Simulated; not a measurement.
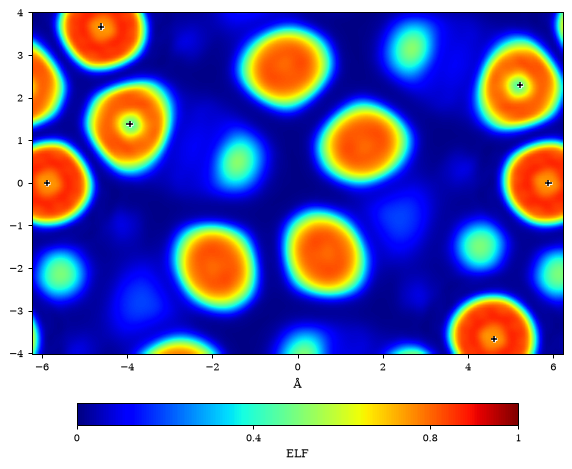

The ELF on a plane through atoms (crosses mark nuclei in the plane).

Computed with an electronic-structure code, DFT PBE, scalar-relativistic, plane waves, PAW.

Candidates:
A. CaCuF$_{4}$, a = 5.49 Å, b = 5.49 Å, c = 10.42 Å, α = 90.00°, β = 90.00°, γ = 90.00°. Space group I4/mcm; started from the database_140 prototype, which need not be the ambient phase; spin-polarised.
B. Bi, a = 4.66 Å, b = 4.66 Å, c = 11.57 Å, α = 90.00°, β = 90.00°, γ = 120.00°. Space group R-3m; changed on purpose from its base cell (strain +0.025 along x and y, -0.025 along z, atoms carried along).

Which system is this?

Candidate A: CaCuF$_{4}$ on the (111) plane of the conventional cell, which holds Ca and F. Ca–F (2.39 Å): the ELF is about 0.05 at the midpoint (a closed-shell, largely ionic contact).

Wall time of the runs: PBE single point (2 atoms), 22 s; PBE cell relaxation (12 atoms), 5.8 min. They ran on one thread of Arm Neoverse V1. This isn't a like-for-like benchmark. The hosts were shared, so the times are rough. The program was a development build.
